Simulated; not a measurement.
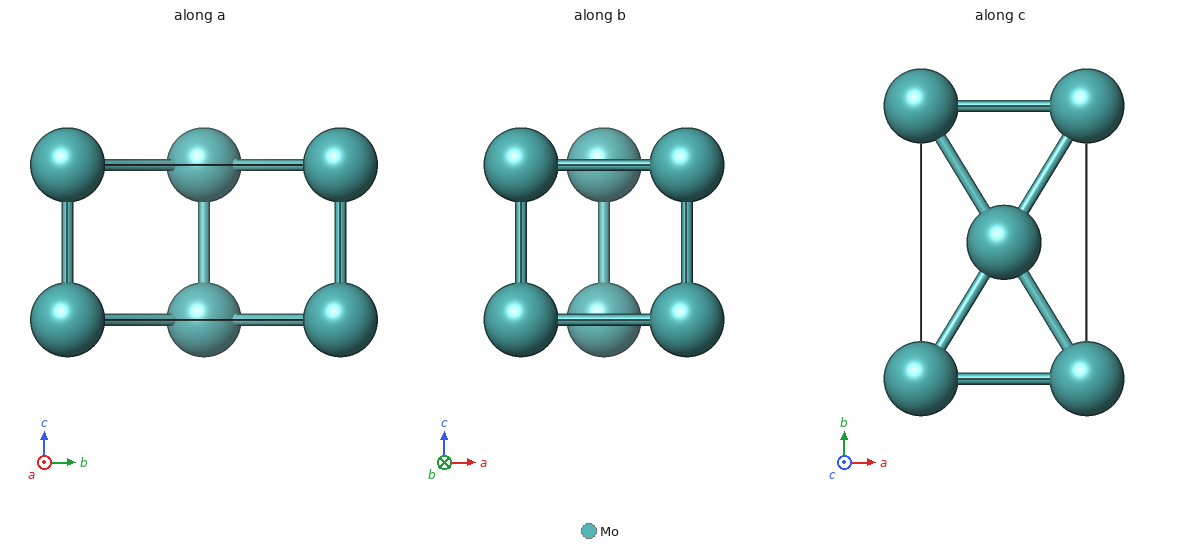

Ball-and-stick drawing of the structure, looking along the a axis, along the b axis and along the c axis. The conventional unit cell is drawn as a box.

Edges and angles: a = 2.74 Å, b = 4.50 Å, c = 2.56 Å, α = 90.00°, β = 90.00°, γ = 90.00°.

Bonds shown: Mo–Mo up to 2.86 Å (cut-off distances).

The composition is Mo.

Give the crystal system and centring.

Base-centred orthorhombic.

Determine the space group.

Cmmm (No. 65), with Mo on 2a.

How far does the bonding extend?

The bonds build a three-dimensional framework.

The model was built from a structure listed in the Materials Project. The cell was then strained or its atoms displaced on purpose. A calculation with the program used it as input.

At this level of theory the cell isn't at rest (compressed, at 9 GPa), so its distances can differ from those at equilibrium, the more so the softer the solid.

The PBEsol single point behind this took 9.9 s of wall time on one thread of Arm Neoverse V1, with a peak memory of 0.42 GiB. The host was shared with other jobs. The program was a development build.
